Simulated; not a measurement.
**Single-point calculation, with input and output: WS₂**

WS₂ (slab, 6 atoms in the cell), computed with DFT PBE+D3(BJ), scalar-relativistic, plane waves, PAW, PAW set soft_1, no spin polarisation.

The structure derives from an entry of the Crystallography Open Database.

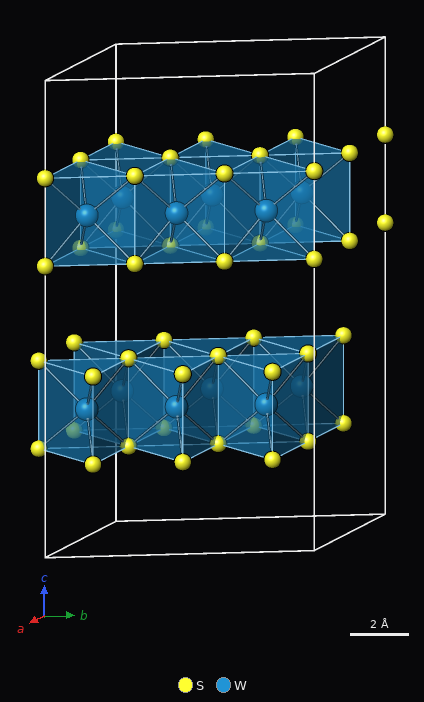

**Figure 1.** The input geometry (polyhedral view of the 2 × 3 repeat of the cell, with the vacuum cut short, seen slightly off an axis; polyhedra are completed across the faces of the cell). An atom can appear more than once, as a periodic image.

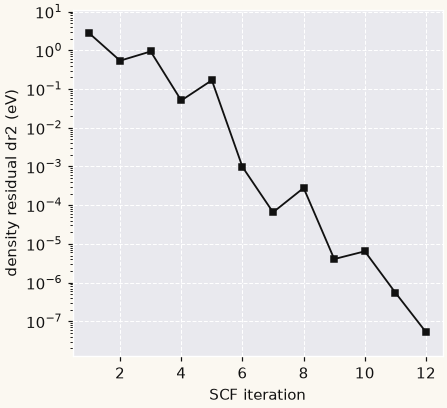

**Figure 2.** Convergence of the self-consistent field: density residual dr2 against the SCF iteration. The residual falls unevenly and jumps up by a factor of two or more 2 times on the way down.

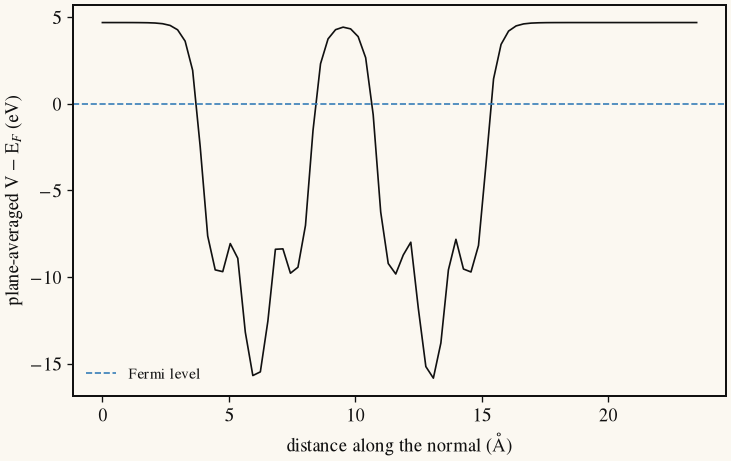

**Figure 3.** Plane average of the electrostatic potential energy of an electron across the cell, from the Fermi level. The vacuum level lies 4.69 eV above the Fermi level.

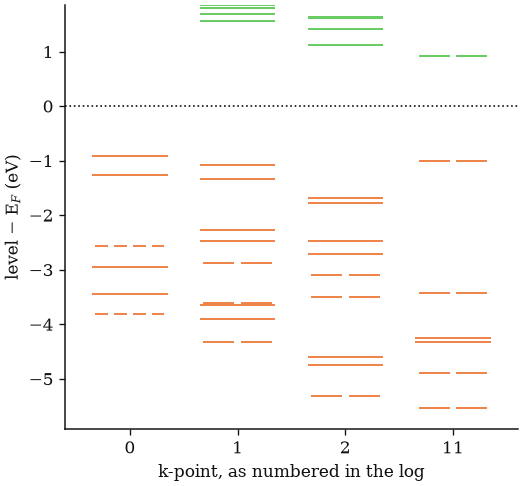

**Figure 4.** Kohn–Sham levels near the Fermi level (dotted) at the few k-points that the log prints; levels within 0.02 eV of each other stand side by side. Among these points the highest filled and lowest empty levels are 1.84 eV apart, which is the gap on the mesh.

The input and output of the run follow.

The input:
```yaml
crystal:
  lattice:
    - [3.1595457497, 0.0, 0.0]
    - [-1.5797728749, 2.7362468836, 0.0]
    - [0.0, 0.0, 23.8042575719]
  atoms:
    - { symbol: S, position: [0.3333333333, 0.6666666667, 0.1890418126] }
    - { symbol: W, position: [0.6666666667, 0.3333333333, 0.2552511581] }
    - { symbol: S, position: [0.3333333333, 0.6666666667, 0.3214605103] }
    - { symbol: S, position: [1.0, 1.0, 0.4806757258] }
    - { symbol: W, position: [0.6666666667, 1.3333333333, 0.5468850713] }
    - { symbol: S, position: [1.0, 1.0, 0.6130944235] }
basis:
  ecutwfc: 420
kpoints:
  mp_grid: { grid: [9, 9, 1] }
hamiltonian:
  xc: pbe
  pseudopotentials: { kind: paw, paw: { folder: soft_1 } }
  dispersion: d3bj
scf:
  occupations: { method: gaussian, width: 0.05 }
output:
  forces: true
  eigenvalues: true
efield:
  axis: 3
  dipole_correction: true
  ramp_width: 0.04
```

Run as:
```bash
dft run input.yaml --threads 1 --pin off --max-ram 3072MiB --backend cpu --events-out ev --progress --plain --runs-dir out
```

The program's output:
```
Engine: dft, aarch64-unknown-linux-gnu
Pseudopotentials: kind: paw
Pseudopotential: S, paw, valence charge 6, recommended cutoff 420 eV (normal), [file]
Pseudopotential: W, paw, valence charge 14, recommended cutoff 420 eV (normal), [file]
Functional definition: PBE
  parameter kappa = 0.804
  parameter beta = 0.06672455060314922
  exchange = pbe_x(kappa = kappa, mu = beta*pi^2/3)
  correlation = pbe_c(beta = beta)
Crystal: 6 atoms, lattice volume = 205.795 Å³
Basis set: ecut = 420 eV, 3979 PW (Γ), exchange–correlation on 48×48×320 points (8 copies of the dense FFT grid, shifted against one another)
Bands: 32, of which v1, the nominal top of the filled ones, is band 26 counted from 1 (25 counted from 0)
Symmetry: 6 space group operations
k-points: 12 of 81 (time reversal used)
Non-local potential: S, projectors of the file, l = 0: 2, l = 1: 2, l = 2: 1
Non-local potential: W, projectors of the file, l = 0: 3, l = 1: 2, l = 2: 2, l = 3: 1
PAW form: soft (Blöchl's): semilocal exchange-correlation on the pseudo side does not see the compensation charge
PAW one-centre angular grid: S, 110 points (default); XC on 64 Gauss nodes
PAW one-centre angular grid: W, 590 points (default); XC on 64 Gauss nodes
Initial density: superposition of atomic densities (neutral atoms: chi_scale 0, normalization atom)
Initial wavefunctions: pseudopotential atomic-orbital guess
Functional: x = pbe(κ = 0.804, μ = 0.2195149727645171), c = pbe(β = 0.06672455060314922)
SCF iter   1: F=—  HF=-24387.941826 eV  |F-HF|=—  |Δ(HF+E_count)|=         —  Δρ=3.41e-2  dr2=2.73e0  ethr=3.10e-3  p=0.000 e·Å  D=4.15e-7 V/Å  ΔV_dip=-0.00 eV  dr2_dipole=5.02e-11  V_vac-E_F(+/−)=5.71/5.71 eV  ⟨swp⟩=9.3  Hψ=2241  notcnv=0
efield: sawtooth ramp at fractional position 0.8811 (placed from the atoms, in the widest stretch of the axis that holds none; the zero of the levels goes with the place), width 0.0400; the density the first Hamiltonian is built on has a dipole p = 0.000 e·Å; the dipole correction subtracts the counter field D = 4.15e-7 V/Å, which shifts the + side's vacuum level by -0.00 eV against the − side's; the planar-averaged density in the ramp window peaks in size at 6.6e-7 e/Å³
preconditioner: auto → none  [insulator: Δε(μ)=1.744 eV  Ē_g=8.719 eV  σ=0.050 eV  W_gap=1.00  n_scr=16 (ndim 8)  ℏωp=15.5 eV  f_vac=0.436  D(μ)=0.00/eV (n_scr^D=0)  ε∞_Penn≈4.2]
SCF iter   2: F=—  HF=-24387.199499 eV  |F-HF|=—  |Δ(HF+E_count)|=   7.42e-1  Δρ=1.51e-2  dr2=5.41e-1  ethr=3.10e-3  p=-0.000 e·Å  D=-4.28e-6 V/Å  ΔV_dip=0.00 eV  dr2_dipole=6.61e-7  V_vac-E_F(+/−)=4.96/4.96 eV  ⟨swp⟩=3.8  Hψ=1043  notcnv=0  defer=20
SCF iter   3: F=—  HF=-24387.257443 eV  |F-HF|=—  |Δ(HF+E_count)|=   5.79e-2  Δρ=1.26e-2  dr2=9.37e-1  ethr=1.04e-3  p=-0.001 e·Å  D=-4.69e-4 V/Å  ΔV_dip=0.01 eV  dr2_dipole=1.40e-5  V_vac-E_F(+/−)=4.29/4.28 eV  ⟨swp⟩=3.8  Hψ=808  notcnv=0  defer=20
SCF iter   4: F=—  HF=-24387.116249 eV  |F-HF|=—  |Δ(HF+E_count)|=   1.41e-1  Δρ=5.56e-3  dr2=5.07e-2  ethr=1.04e-3  p=0.001 e·Å  D=4.81e-4 V/Å  ΔV_dip=-0.01 eV  dr2_dipole=1.52e-5  V_vac-E_F(+/−)=4.75/4.76 eV  ⟨swp⟩=3.3  Hψ=737  notcnv=0  defer=19
SCF iter   5: F=—  HF=-24387.125981 eV  |F-HF|=—  |Δ(HF+E_count)|=   9.73e-3  Δρ=2.57e-3  dr2=1.69e-1  ethr=9.74e-5  p=-0.003 e·Å  D=-2.83e-3 V/Å  ΔV_dip=0.07 eV  dr2_dipole=5.07e-4  V_vac-E_F(+/−)=4.95/4.88 eV  ⟨swp⟩=4.3  Hψ=802  notcnv=0  defer=19
SCF iter   6: F=—  HF=-24387.110298 eV  |F-HF|=—  |Δ(HF+E_count)|=   1.57e-2  Δρ=4.80e-4  dr2=9.73e-4  ethr=9.74e-5  p=-0.000 e·Å  D=-1.63e-4 V/Å  ΔV_dip=0.00 eV  dr2_dipole=1.17e-6  V_vac-E_F(+/−)=4.71/4.71 eV  ⟨swp⟩=3.3  Hψ=590  notcnv=0  defer=19
SCF iter   7: F=—  HF=-24387.110305 eV  |F-HF|=—  |Δ(HF+E_count)|=   7.69e-6  Δρ=1.15e-4  dr2=6.55e-5  ethr=1.87e-6  p=-0.001 e·Å  D=-5.17e-4 V/Å  ΔV_dip=0.01 eV  dr2_dipole=1.03e-5  V_vac-E_F(+/−)=4.69/4.68 eV  ⟨swp⟩=3.0  Hψ=744  notcnv=0  defer=19
SCF iter   8: F=—  HF=-24387.110269 eV  |F-HF|=—  |Δ(HF+E_count)|=   3.66e-5  Δρ=1.28e-4  dr2=2.79e-4  ethr=1.26e-7  p=0.002 e·Å  D=1.52e-3 V/Å  ΔV_dip=-0.04 eV  dr2_dipole=1.53e-4  V_vac-E_F(+/−)=4.67/4.71 eV  ⟨swp⟩=2.6  Hψ=691  notcnv=0  defer=19
SCF iter   9: F=—  HF=-24387.110229 eV  |F-HF|=—  |Δ(HF+E_count)|=   3.97e-5  Δρ=3.34e-5  dr2=4.06e-6  ethr=1.26e-7  p=-0.000 e·Å  D=-7.18e-5 V/Å  ΔV_dip=0.00 eV  dr2_dipole=3.05e-7  V_vac-E_F(+/−)=4.69/4.69 eV  ⟨swp⟩=2.3  Hψ=581  notcnv=0  defer=19
SCF iter  10: F=—  HF=-24387.110230 eV  |F-HF|=—  |Δ(HF+E_count)|=   3.84e-7  Δρ=2.96e-5  dr2=6.43e-6  ethr=7.81e-9  p=0.000 e·Å  D=9.35e-6 V/Å  ΔV_dip=-0.00 eV  dr2_dipole=2.82e-8  V_vac-E_F(+/−)=4.69/4.69 eV  ⟨swp⟩=3.2  Hψ=766  notcnv=0  defer=19
SCF iter  11: F=—  HF=-24387.110229 eV  |F-HF|=—  |Δ(HF+E_count)|=   8.74e-7  Δρ=9.58e-6  dr2=5.47e-7  ethr=7.81e-9  p=-0.000 e·Å  D=-1.35e-5 V/Å  ΔV_dip=0.00 eV  dr2_dipole=1.98e-9  V_vac-E_F(+/−)=4.69/4.69 eV  ⟨swp⟩=2.0  Hψ=522  notcnv=0  defer=19
SCF iter  12: F=-24387.110229 eV  HF=-24387.110229 eV  |F-HF|=3.98e-8  |Δ(HF+E_count)|=   7.35e-8  Δρ=3.66e-6  dr2=5.24e-8  ethr=1.92e-10  p=-0.000 e·Å  D=-4.03e-7 V/Å  ΔV_dip=0.00 eV  dr2_dipole=4.86e-11  V_vac-E_F(+/−)=4.69/4.69 eV  ⟨swp⟩=14.0  Hψ=2262  notcnv=0
SCF 1 converged in 12 iterations: F = -24387.110229 eV  dr2 = 5.24e-8
  greatest PAW one-centre occupation: 0.999 electrons in one spin orbital (limit 2), on the W atom at site 1 (counted from 0), in its partial waves of l = 0
SCF converged after 12 iterations
Free energy (F): -24387.110229 eV
Harris-Foulkes:  -24387.110229 eV  (|F-HF|=3.98e-8)
Internal energy: -24387.110229 eV  (E = F + TS)
E sigma→0 (E₀):  -24387.110229 eV
Fermi energy:    3.964219 eV
Dipole field:    D = 0.000009 V/Å  (p = 0.000010 e·Å, saw-weighted, corrected)
Work function:   Φ+ = 4.6881 eV   Φ− = 4.6883 eV
Levels:          The Fermi level and band energies are counted from a zero that moves with the ramp; work functions are not
--- Per-component energies (eV) ---
  E_band       = -794.351207
  E_kinetic    = 1268.443451
  E_local      = -28588.690283  (includes V_loc(G=0)·N_el)
  E_nonlocal   = 87.595374
  E_hartree    = 13797.759322
  E_xc         = -891.827061
  E_vxc        = -794.736375  (∫ρ·V_xc dr)
  E_paw        = -19589.380062  (= ΣΔE_a)
  E_vpaw       = -362.498452  (= ΣTr[D̂ρ^β])
  E_aug_tail   = 0.000309  (compensation charges beyond the density's cutoff)
  E_efield     = 0.000000  (sawtooth field / dipole correction)
  E_vefield    = 0.000000  (∫n·V_field dr)
  E_ewald      = 9531.049539
  E_disp       = -2.060819  (pairwise vdW)
  E_smearing   = -0.000000  (= −TS)
  E_closure    = 0.000000  (closes the sum)
  Σ components = -24387.110229   (vs F -24387.110229, Δ=0.00e0)
--- Forces (eV/Å), atoms counted from 1 ---
  atom   1  S      0.00000000     0.00000000     0.00587905
  atom   2  W     -0.00000000    -0.00000000     0.04251415
  atom   3  S      0.00000000     0.00000000     0.06695982
  atom   4  S      0.00000000    -0.00000000    -0.06702182
  atom   5  W      0.00000000     0.00000000    -0.04250348
  atom   6  S      0.00000000    -0.00000000    -0.00582230
  max |Σ_I F_I| component: 5.42e-6 eV/Å
--- Band table (eV; the first three rows and the last of 12) ---
  k-point 0: bands = ["-70.9868", "-70.9866", "-35.2530", "-35.2528", "-35.0747", "-35.0747", "-35.0745", "-35.0745", "-11.8797", "-11.8566", "-10.2557", "-10.2083", "-3.5482", "-3.3785", "0.1502", "0.1502", "0.1517", "0.1517", "0.5175", "1.0151", "1.3975", "1.3975", "1.3986", "1.3986", "2.6953", "3.0438", "5.8973", "5.8973", "5.9125", "5.9125", "6.0323", "6.0323"]
  k-point 1: bands = ["-70.9846", "-70.9844", "-35.2452", "-35.2450", "-35.1178", "-35.1176", "-35.0847", "-35.0845", "-11.6727", "-11.6496", "-10.1771", "-10.1325", "-3.3021", "-3.1325", "-0.3640", "-0.3612", "0.0559", "0.3238", "0.3516", "0.3539", "1.0844", "1.0881", "1.4968", "1.6916", "2.6308", "2.8837", "5.5234", "5.6511", "5.7610", "5.8139", "5.8537", "5.8719"]
  k-point 2: bands = ["-70.9791", "-70.9789", "-35.2254", "-35.2254", "-35.2252", "-35.2252", "-35.1099", "-35.1097", "-11.1076", "-11.0853", "-9.9638", "-9.9270", "-2.7307", "-2.5762", "-1.3515", "-1.3425", "-0.7747", "-0.6373", "0.4590", "0.4646", "0.8633", "0.8684", "1.2533", "1.4883", "2.1940", "2.2826", "5.0812", "5.3779", "5.5729", "5.5958", "5.9653", "6.1393"]
  k-point 11: bands = ["-70.9659", "-70.9656", "-35.3426", "-35.3423", "-35.3077", "-35.3074", "-35.1777", "-35.1774", "-9.3464", "-9.3463", "-9.2758", "-9.2757", "-2.8599", "-2.8597", "-2.4513", "-2.4252", "-1.5652", "-1.5651", "-0.9331", "-0.9330", "-0.3524", "-0.2963", "0.5292", "0.5293", "2.9665", "2.9666", "4.8864", "4.8867", "6.2418", "6.2419", "7.0479", "7.0481"]
```

Key numbers:

| quantity | value |
| --- | --- |
| outcome | converged |
| electrons treated | 52 |
| free energy | −24387.1102 eV |
| vacuum level above the Fermi level, top face | 4.69 eV |
| vacuum level above the Fermi level, bottom face | 4.69 eV |
| Fermi energy | 3.964 eV |
| gap on the k-point mesh | 1.84 eV |
| vacuum level above the Fermi level (upper face) | 4.69 eV |
| largest force (length of the vector) | 0.067 eV/Å |
| hardware | 1 thread of Arm Neoverse N1, 24 GiB of memory available, shared host |
| wall time | 18 s |
| peak memory | 0.38 GiB |

Spin–orbit coupling is left out, which matters for W.
